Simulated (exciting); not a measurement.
# Ti: 7 runs along one coordinate

System: Ti (Fm-3m, 1 atom in the cell).
Method: Kohn-Sham DFT of a periodic cell, PBEsol, all-electron LAPW+lo, shipped species files, no spin polarisation (exciting sodium).

The 7 runs differ only in the geometry, by an even scaling of the cell at fixed fractional positions. The structure derives from an entry of the Crystallography Open Database.

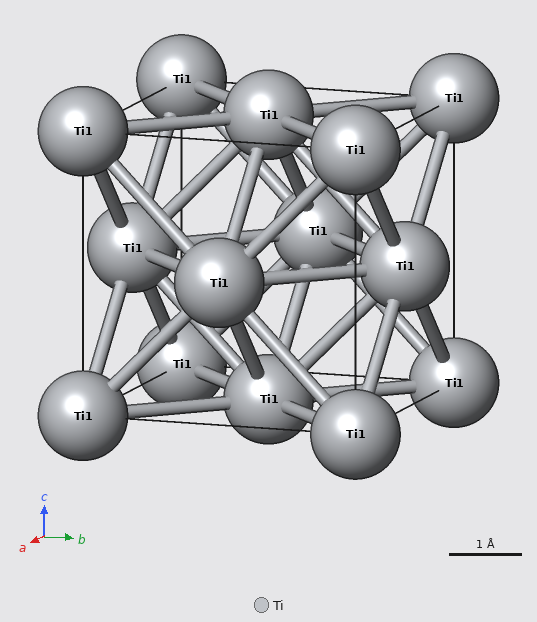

Figure 1. The structure of run 4 (ball-and-stick view of the cell 4 times as large as that of the calculation, set on its symmetry axes, seen slightly off an axis; atoms are numbered from 1 in the order of the input).

### Input of run 4
```
<input>
  <title>Ti</title>
  <structure speciespath="./" tshift="false">
    <crystal scale="1">
      <basevect>0.000000000000 3.836144032990 3.836144032990</basevect>
      <basevect>3.836144032990 0.000000000000 3.836144032990</basevect>
      <basevect>3.836144032990 3.836144032990 0.000000000000</basevect>
    </crystal>
    <species speciesfile="Ti.xml" rmt="2">
      <atom coord="0.000000000000 0.000000000000 0.000000000000"/>
    </species>
  </structure>
  <groundstate do="fromscratch" ngridk="11 11 11" rgkmax="9" gmaxvr="14" lmaxapw="10" lmaxmat="10" lmaxvr="8" xctype="GGA_PBE_SOL" stype="Fermi Dirac" swidth="0.00183747" nempty="12" ValenceRelativity="iora*" epsengy="1e-05" epspot="1e-05" maxscl="60" tforce="true" outputlevel="normal"/>
</input>
```

Command:
```bash
OMP_NUM_THREADS=1 exciting_smp
```

Run 2 has the same physical settings and fractional positions; its lattice vectors (Å) are:
```
   0.000000    2.002564    2.002564
   2.002564    0.000000    2.002564
   2.002564    2.002564    0.000000
```

### Results, with one run withheld

| run | volume per atom (Å³) | free energy per atom, from the lowest run given (meV) |
| --- | --- | --- |
| 1 | 15.727 | 19.97 |
| 2 | 16.062 | ? |
| 3 | 16.396 | 1.27 |
| 4 | 16.731 | 0.00 |
| 5 | 17.065 | 3.30 |
| 6 | 17.400 | 10.97 |
| 7 | 17.735 | 22.40 |

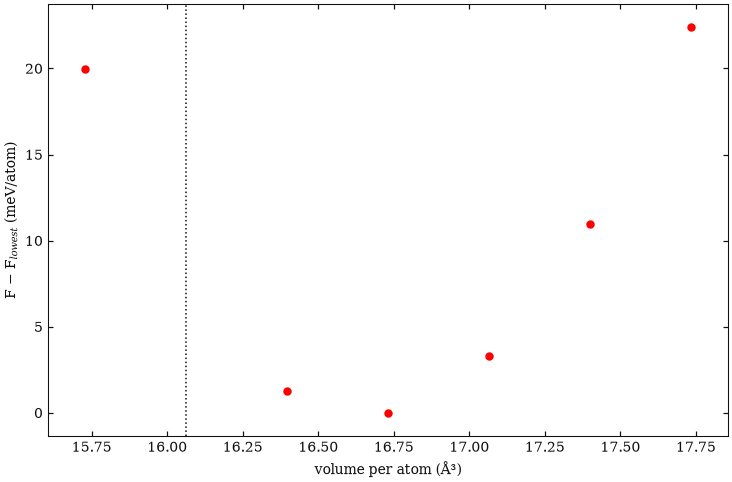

Figure 2. Free energy per atom of the runs given; the dotted line marks run 2.

What should run 2 give?

A cubic polynomial in V^(−2/3) (the Birch–Murnaghan form), fitted to the 6 runs given, misses them by at most 0.04 meV per atom. With x = V^(−2/3) − 0.15233 Å⁻², it reads F = 0.42959 − 1157.5 x + 5.6731e+05 x² − 9146.3 x³ (meV per atom). At run 2 it gives 7.75 meV per atom, and the run itself gives 7.84. The fit has its minimum at 16.652 Å³ per atom, where V d²F/dV² gives 114 GPa: the bulk modulus at this level, since symmetry fixes the shape and the positions.

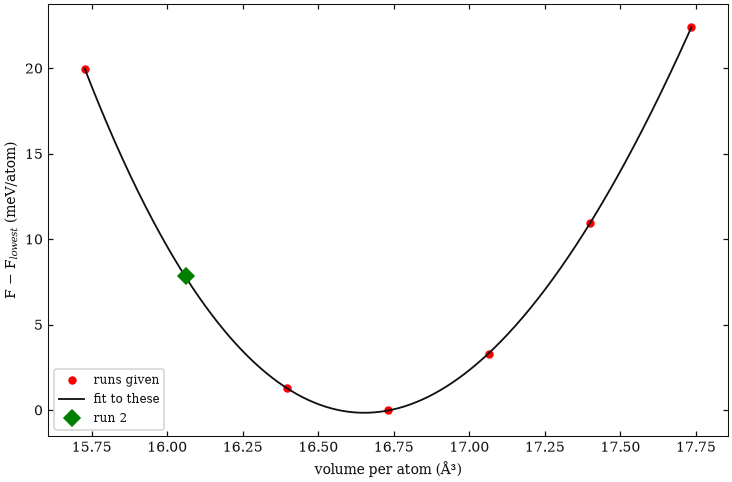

Figure 3. The fit and the withheld run.

### Some lines of the output (run 2)
```
[...]
 Absolute change in total energy   (target) :  0.330378E-03  ( 0.100000E-04)
 Total energy                               :      -852.86923777
 Fermi energy                               :         0.37104995
 DOS at Fermi energy (states/Ha/cell)       :        27.07750175
 Absolute change in total energy   (target) :  0.117906E-04  ( 0.100000E-04)
 Total energy                               :      -852.86923625
 Fermi energy                               :         0.37104996
 DOS at Fermi energy (states/Ha/cell)       :        27.07750726
 Absolute change in total energy   (target) :  0.152095E-05  ( 0.100000E-04)
 Total energy                               :      -852.86923632
 DOS at Fermi energy (states/Ha/cell)       :        27.07750709
 Absolute change in total energy   (target) :  0.740945E-07  ( 0.100000E-04)
 Total energy                               :      -852.86923635
 DOS at Fermi energy (states/Ha/cell)       :        27.07750729
```

Wall times: PBEsol equation of state (6 runs), 15 to 18 s each; PBEsol single point, 18 s. They ran on one thread of Intel Xeon 6975P-C (Granite Rapids). The times give a sense of scale, and aren't a controlled comparison. The hosts were shared, so the times are rough.
